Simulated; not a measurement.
MoP: several calculations on one system

### Relaxation

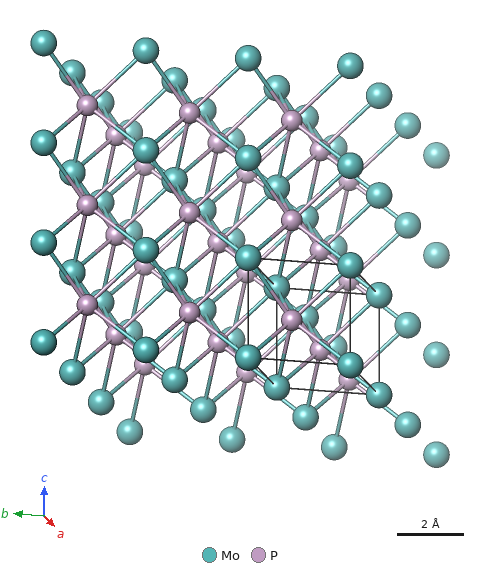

Starting structure of a crystal of MoP (set up in P-6m2). The picture is a ball-and-stick view of the cell of the calculation, repeated 3 × 3 × 3 with one cell outlined, seen from a free direction.

These are results of DFT PBE, scalar-relativistic, plane waves, PAW, not measurements.

Input file:
```yaml
crystal:
  lattice:
    - [3.2230000535, 0.0, 0.0]
    - [-1.6115000268, 2.7911999227, 0.0]
    - [0.0, 0.0, 3.191]
  atoms:
    - { symbol: Mo, position: [0.0, 0.0, 0.0] }
    - { symbol: P, position: [0.3333333333, 0.6666666667, 0.5] }
basis:
  ecutwfc: 420
kpoints:
  mp_grid: { grid: [18, 18, 14] }
hamiltonian:
  xc: pbe
scf:
  occupations: { method: gaussian, width: 0.1 }
output:
  forces: true
  stress: true
  eigenvalues: true
  write_density: true
  write_potential: true
  elf: true
  volumetric_format: npy
relax:
  adjacent_minimum: "off"
  f_tol: 0.005
  max_steps: 80
  cell: { stress_tol: 0.05 }
```

Launched with:
```bash
dft run input.yaml --threads 1 --pin off --max-ram 2560MiB --backend cpu --events-out ev --progress --plain --runs-dir out
```

Q: Where does the relaxation end?

A: The atoms keep their places relative to the cell (all moves are under 0.005 Å). Cell: a = b 3.223 → 3.241 Å (+0.6 %), c 3.191 → 3.195 Å (+0.1 %). Volume +1.3 %. Among the contacts that change: Mo1–P2 2.451 → 2.460 Å. The space group stays P-6m2 (No. 187). Over 2 accepted moves (3 points after the start) the energy falls by 1.5 meV per atom. All forces vanish by symmetry, so only the cell relaxes. Pressure: 2.69 GPa at the start and −0.01 GPa at the end. The SCF was repeated once at an unchanged geometry on a basis and grid sized afresh for the cell, which shifted the energy by less than 0.05 meV per atom at most. The run took 59 s on 1 thread of Intel(R) Xeon(R) Processor @ 2.70GHz, on a shared host, peak memory 0.48 GiB.

### Relaxation

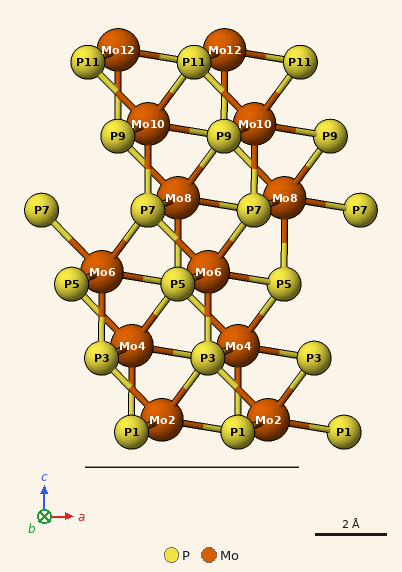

A slab of composition MoP (cut from the P-6m2 phase), before the relaxation. A ball-and-stick model of the 2 × 1 repeat of the cell, outlined in the plane, without the vacuum, seen along the b axis.

Case: (1 0 1) slab, atoms relaxed. The slab is the (1 0 1) face of MoP.

The calculation used DFT PBE, scalar-relativistic, plane waves, PAW.

Input
```yaml
crystal:
  lattice:
    - [3.2410431082, 0.0, 0.0]
    - [-1.6205215541, 4.2529688137, 0.0]
    - [0.0, 0.0, 25.8952037333]
  atoms:
    - { symbol: P, position: [0.4314827036, 0.8629654072, 0.2896289242] }
    - { symbol: Mo, position: [0.7177792443, 0.4355584886, 0.3032012517] }
    - { symbol: P, position: [0.1492619479, 0.2985238958, 0.371062889] }
    - { symbol: Mo, position: [0.4355584886, 0.8711169772, 0.3846352165] }
    - { symbol: P, position: [0.8670411922, 0.7340823844, 0.4524968539] }
    - { symbol: Mo, position: [0.1533377329, 0.3066754658, 0.4660691813] }
    - { symbol: P, position: [0.5848204365, 0.169640873, 0.5339308187] }
    - { symbol: Mo, position: [0.8711169772, 0.7422339545, 0.5475031461] }
    - { symbol: P, position: [0.3025996808, 0.6051993616, 0.6153647835] }
    - { symbol: Mo, position: [0.5888962215, 0.1777924431, 0.628937111] }
    - { symbol: P, position: [0.0203789251, 0.0407578503, 0.6967987483] }
    - { symbol: Mo, position: [0.3066754658, 0.6133509317, 0.7103710758] }
basis:
  ecutwfc: 420
kpoints:
  mp_grid: { grid: [11, 8, 1] }
hamiltonian:
  xc: pbe
scf:
  occupations: { method: gaussian, width: 0.1 }
output:
  forces: true
  eigenvalues: true
relax:
  adjacent_minimum: "off"
  f_tol: 0.02
  max_steps: 60
efield:
  axis: 3
  dipole_correction: true
  ramp_width: 0.04
```

Run as
```bash
dft run input.yaml --threads 1 --pin off --max-ram 2560MiB --backend cpu --events-out ev --progress --plain --runs-dir out
```

Q: What does the optimiser find from here?

A: Over 5 geometry steps the energy falls by 0.411 eV per cell of the calculation. The largest force component goes from 1.9 to 0.01 eV/Å. P11 moves most relative to the layer's centre: 0.23 Å at 24° to the normal (+c side). By element the largest moves are P 0.23 Å, Mo 0.20 Å. The lattice vectors keep their values. Near-neighbour distances that change, for instance: Mo10–P11 2.460 → 2.646 Å, P9–Mo12 2.460 → 2.303 Å, P1–Mo2 2.460 → 2.537 Å, Mo2–P3 2.460 → 2.396 Å. Bond angles that change, for instance: P9–Mo12–P11 81.0° → 91.9°, Mo10–P11–Mo12 135.3° → 125.4°, P9–Mo12–P11 82.4° → 90.5°. Cost: 14 min on 1 thread of Intel(R) Xeon(R) Processor @ 2.70GHz, on a shared host, peak memory 1 GiB.

The end point in the same view:

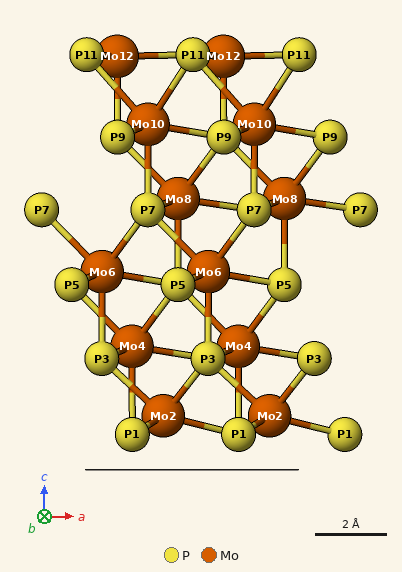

### A change

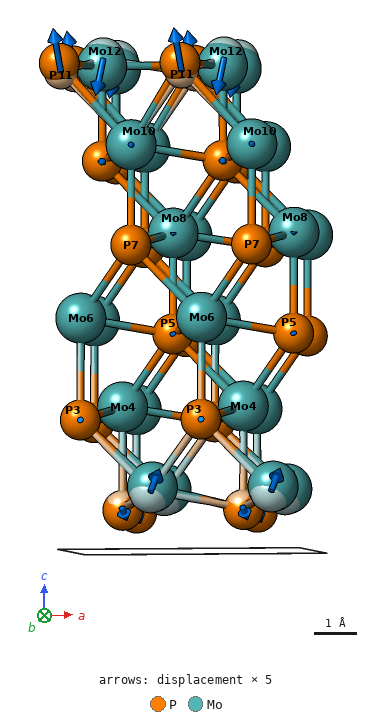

A (1 0 1) slab of MoP as cut from the relaxed bulk, drawn pale, and a changed version of it, drawn solid. The blue arrows show how the atoms are displaced, magnified 5 times. Style: ball-and-stick. Shown: the 2 × 2 repeat of the cell, outlined in the plane, without the vacuum, from a free direction.

Computed with DFT PBE, scalar-relativistic, plane waves, PAW. Set-up: plane-wave cutoff 420 eV; occupations gaussian; smearing width 0.1 eV; no spin polarisation. The k-mesh is chosen for each cell (11×8×16, 11×8×1).

Question: Describe the change and its computed effect.

Answer: The atoms of the slab are relaxed at the bulk's in-plane cell. The surface energy (mean of the two faces) falls from 2.18 to 1.95 J/m². The top spacing, between the Mo and P planes, goes from 0.35 to -0.05 Å (−113.3 %), the bottom one (P to Mo) from 0.35 to 0.53 Å (+51.7 %). The lattice vectors keep their values. The atom that moves furthest relative to the layer's centre is a P atom (0.23 Å at 24° to the normal (+c side)). Largest moves by element: P 0.23 Å, Mo 0.20 Å. Near-neighbour distances before and after: Mo–P 2.460 → 2.303 to 2.646 Å.
